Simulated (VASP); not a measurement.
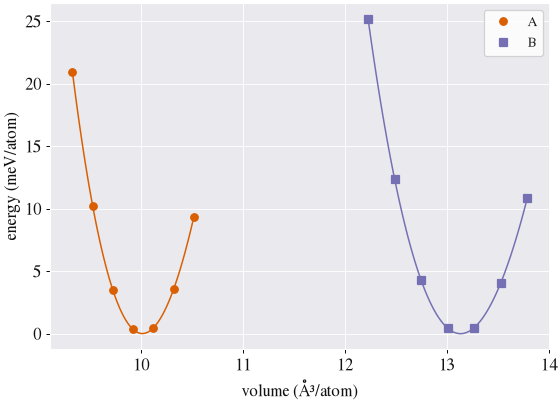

The figure compares two calculations of the energy against volume, each curve from its own zero. The first is for TiH, space group P4_2/mmc (No. 131).

The cell holds 4 atoms.

How it was computed, with VASP 6.6.1: plane-wave DFT, no spin polarisation; energies at scaled volumes of the given cell, shape and fractions fixed, counted from the fit's minimum, third-order Birch-Murnaghan fit. Level: PBE.

k mesh 9×9×6; occupations Fermi–Dirac; smearing width 0.05 eV; potentials VASP PAW PBE potentials, recommended; wave cutoff 520 eV.

In the second, Ti is replaced by Zr on all its sites, which gives ZrH in the same structure.

Which of A and B is the second calculation, and what did the change do?

Answer. B. The equilibrium volume rises from 10.01 to 13.13 Å³/atom (+31 %) and the bulk modulus falls from 127 to 115 GPa (−9.4 %).

For both, limits of the calculation: the atomic fractions, and in a volume scan the shape, are frozen while scaling, which makes layered, chain and framework solids too stiff.

V0 and the bulk modulus come from third-order Birch–Murnaghan fits.

Wall times with 4 atoms in the input: PBE equation of state (14 runs), 22 s to 4.5 min each; PBE single point (2 runs), 30 to 49 s each. They ran on one MPI rank of Intel Xeon 6975P-C (Granite Rapids) or Intel Xeon Platinum 8488C (Sapphire Rapids). The times give a sense of scale, and aren't a controlled comparison. The hosts were shared, so the times are rough.
